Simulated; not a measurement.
**A Fermi-surface study of Mn$_{3}$Si (Fm-3m)**

Input file:

```yaml
crystal:
  lattice:
    - [0.0, 2.861, 2.861]
    - [2.861, 0.0, 2.861]
    - [2.861, 2.861, 0.0]
  atoms:
    - { symbol: Mn, position: [0.5, 0.5, 0.5], spin: 4.0 }
    - { symbol: Mn, position: [0.25, 0.25, 0.25], spin: 4.0 }
    - { symbol: Mn, position: [0.75, 0.75, 0.75], spin: 4.0 }
    - { symbol: Si, position: [0.0, 0.0, 0.0] }
basis:
  ecutwfc: 420
kpoints:
  mp_grid: { grid: [12, 12, 12] }
hamiltonian:
  xc: pbe
scf:
  occupations: { method: gaussian, width: 0.05 }
output:
  forces: true
  eigenvalues: true
  eigenstates:
    nscf_kmesh: { grid: [34, 34, 34] }
    top_band: c6
    de_dk: true
    localisation: true
  stress: true
  populations: true
checkpoint:
  write: ck
  compress: false
  write_wavefunctions: false
  write_every: 100000
magnetization:
  spin_polarized: true
```

Launched as:

```sh
dft run input.yaml --threads 1 --pin off --max-ram 3072MiB --backend cpu --events-out ev --progress --plain --runs-dir out
```

Computed with an electronic-structure code, DFT PBE, scalar-relativistic, plane waves, PAW; levels and slopes on a dense k mesh at the converged density. Collinear spin polarisation. Mesh 34×34×34, interpolated with the band slopes. Unrelaxed database geometry (residual pressure −8 GPa).

## 1. The sheets

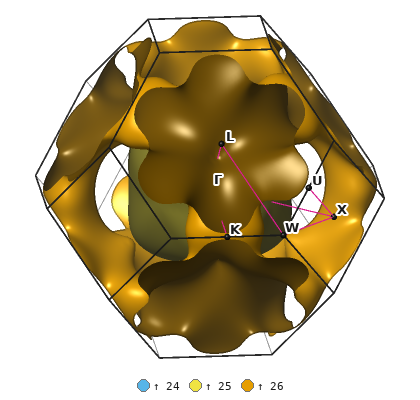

The figure shows the computed Fermi surface of this crystal. Each colour is one band. The brighter face of a sheet looks towards empty states.

Q: Summarise the topology of this Fermi surface.

A: Three bands cross the Fermi level; this is a three-dimensional metal. Three further bands (spin-down band 22, spin-down band 23 and spin-down band 24) only graze it, by no more than 9 meV, and are left out of the picture of the sheets.

Spin-up band 24: one hole pocket centred at Γ (10 % of the zone).
Spin-up band 25: one hole pocket centred at Γ (15 % of the zone).
Spin-up band 26: a multiply connected open sheet, with filled and empty regions both running through the repeated zones in all directions (the band is filled at L and empty at Γ and X).

## 2. Cuts and bands

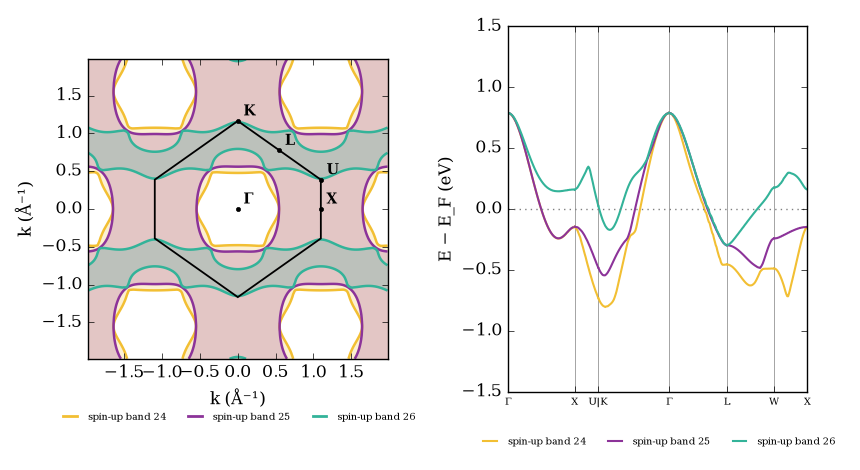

This crystal: cut through the Fermi surface in the plane through Γ, X and L, filled states shaded, and the bands that cross the Fermi level.

Q: Give each band's level at the labelled points, in eV from the Fermi level.

A:
| band | Γ | X | L |
| --- | --- | --- | --- |
| spin-up band 24 | +0.79 | −0.15 | −0.45 |
| spin-up band 25 | +0.79 | −0.15 | −0.30 |
| spin-up band 26 | +0.79 | +0.16 | −0.30 |

Negative values are filled states.

## 3. Weight on the atoms

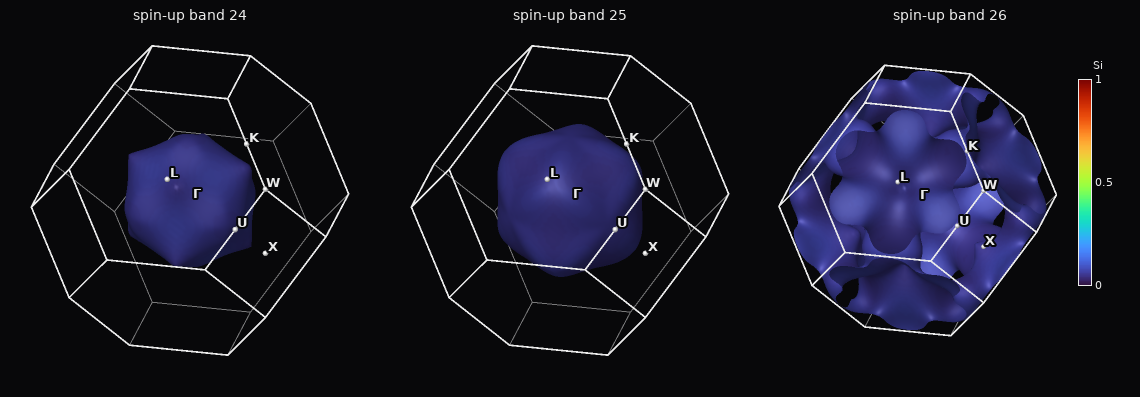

Fermi surface of this crystal, coloured by the weight of the states on Si (Voronoi cells).

Q: On which elements do the states at the Fermi level lie?

A: Spin-up band 24, spin-up band 25 and spin-up band 26: Mn (94 %); Si holds 6 %.

## 4. Speeds

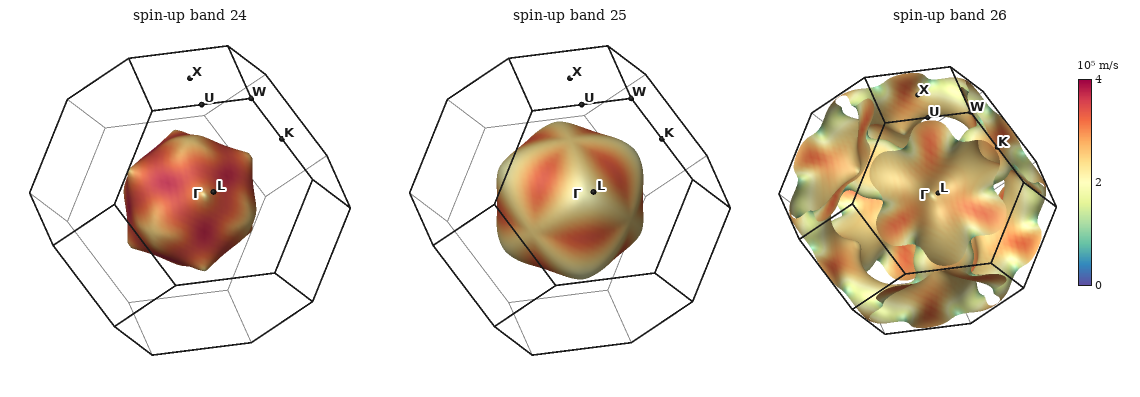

Fermi surface of this crystal, coloured by the Fermi speed.

Q: Give the range and mean of the Fermi speed for each band.

A: Spin-up band 24: 2.6 to 3.7 × 10⁵ m/s over most of the sheet, 3.2 × 10⁵ m/s on average over states. Spin-up band 25: 2.1 to 3.2 × 10⁵ m/s over most of the sheet, 2.6 × 10⁵ m/s on average over states. Spin-up band 26: 1.4 to 3.1 × 10⁵ m/s over most of the sheet, 2.3 × 10⁵ m/s on average over states.

Q: Which of these bands adds most to the density of states at the Fermi level?

A: Spin-up band 26, with 1.4 of 2.2 states/eV per cell.

The run ends with a net moment of 1.0 μB a cell, the order reached from its starting moments, not necessarily the lowest. A band edge lies within 0.03 eV of the Fermi level, so pockets and density of states there aren't settled. Necks and pockets thinner than about two mesh steps aren't resolved, so separate pockets may in truth be joined.

The run (self-consistency and the dense mesh) took 2.1 min on 1 thread of Intel(R) Xeon(R) Platinum 8375C CPU @ 2.90GHz (Ice Lake), on a shared host, peak memory 1.5 GiB.
